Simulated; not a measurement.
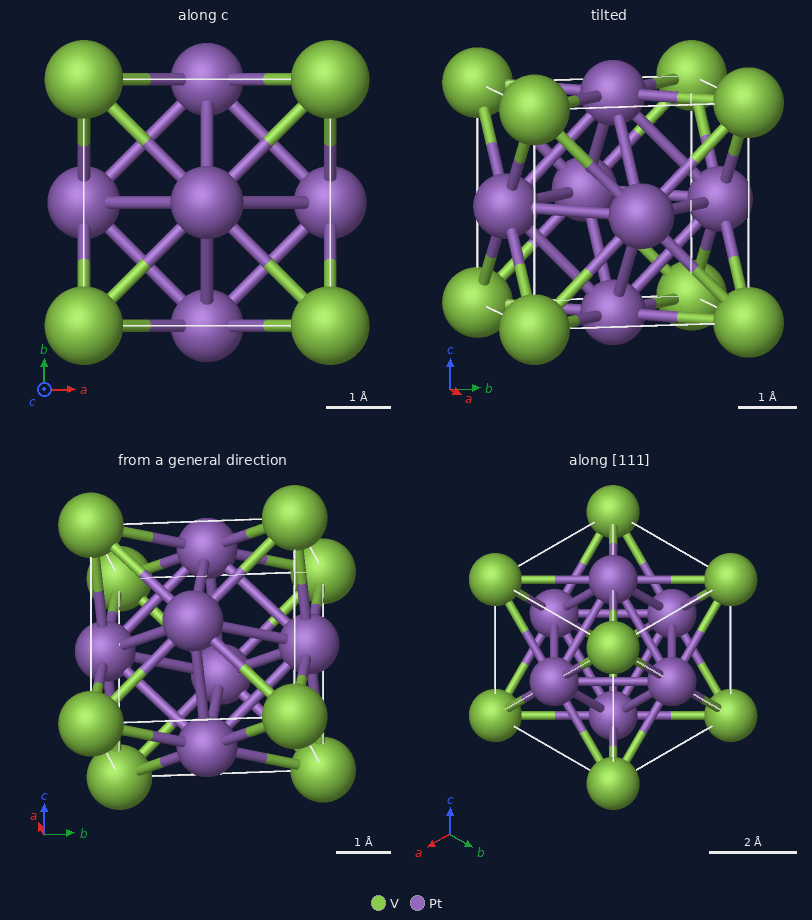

Crystal structure, ball-and-stick style, seen along the c axis, slightly off an axis, from a general direction and along [111]. The frame is the conventional unit cell; atoms at its boundary are shown with their periodic copies.

Unit-cell dimensions: a = 3.870 Å, b = 3.870 Å, c = 3.870 Å, α = 90.00°, β = 90.00°, γ = 90.00°.

What is the formula unit?

Answer. VPt3. The cell holds 1 V, 3 Pt, counting shared atoms by their share.

What is the Hermann-Mauguin symbol of the space group?

Answer. Pm-3m (No. 221), with V on 1a and Pt on 3c.

Structure type?

Answer. Cu₃Au (L1₂) type.

What is the topology of the bonding, in broad terms?

Answer. The bonds build a three-dimensional framework.

Starting structure: a structure as deposited in the Crystallography Open Database. Earlier steps of the study, as a rule a relaxation of our own, may have changed the cell and positions, so they can lie some per cent off the listed ones. The program was used for an electronic-structure calculation on it.

At this level of theory the run's own cell isn't at rest (compressed, at 10 GPa), so its distances can differ from those at equilibrium, the more so the softer the solid.

Run time: the PBE single point behind this (8 atoms in its input) took 1.9 min of wall time on one thread of Intel Xeon at 2.8 GHz (Skylake/Cascade Lake), with a peak memory of 1.3 GiB. Launch command: `dft run input.yaml --threads 1 --pin off --max-ram 2560MiB --backend cpu --events-out ev --progress --plain --runs-dir out`. The host was shared, and the program was a development build.
